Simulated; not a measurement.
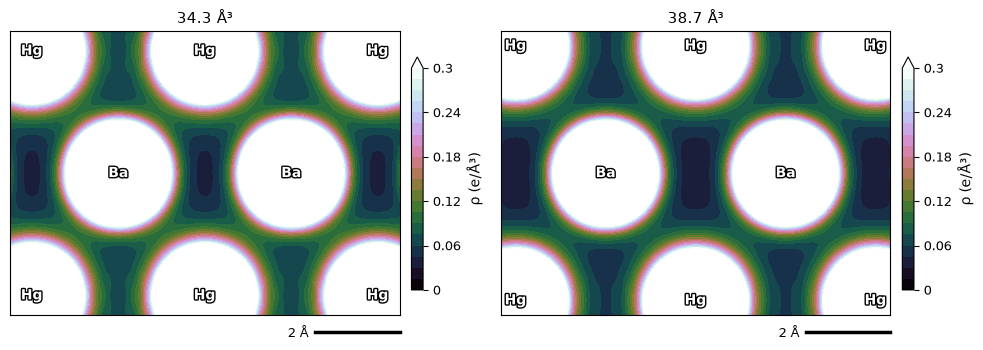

BaHg. The valence charge density (pseudo) of cells scaled evenly to different volumes (given per atom above each panel), on the (011̄) plane of each (indices in the axes of the cell below), at one length scale and on one colour scale.

A structure from a database of computed crystals, not necessarily the ambient phase.

Method: Kohn-Sham DFT of a periodic cell, PBE, built-in PAW.

The density is the valence pseudo-density of a PAW calculation; it isn't the true density close to the nuclei.

The largest cell:

```
CELL_PARAMETERS angstrom
4.26072 0.00000 0.00000
0.00000 4.26072 0.00000
0.00000 0.00000 4.26072
ATOMIC_POSITIONS crystal
Hg 0.50000 0.50000 0.50000
Ba 0.00000 0.00000 0.00000
```

| volume (Å³/atom) | Ba–Hg contact in the plane (Å) | ρ at its midpoint (e/Å³) | pressure (GPa) | 
| --- | --- | --- | --- |
| 34.30 | 3.545 | 0.102 | 2.3 | 
| 35.76 | 3.595 | ? | ? | 
| 38.67 | 3.690 | 0.081 | −0.8 | 

**What values belong in the row with question marks?**

Over the known rows ln ρ falls by 1.59 per Å of Ba–Hg distance (the line through the two), which gives 0.094 e/Å³ at 3.595 Å; the calculation gives 0.094 e/Å³. For the pressure, a straight line in volume between the neighbouring rows gives 1.3 GPa; the calculation gives 1.0.

Cost: 3 timed runs behind this (PBE single point; inputs of 2 atoms) took 1.2 to 1.8 s of wall time each, on 2 threads of AMD EPYC 7R43 (Zen 3). Launch command: `dft run input.yaml --threads 2 --pin off --max-ram 5120MiB --backend cpu --events-out ev --progress --plain --runs-dir out`. The hosts were shared, and the program was a development build.
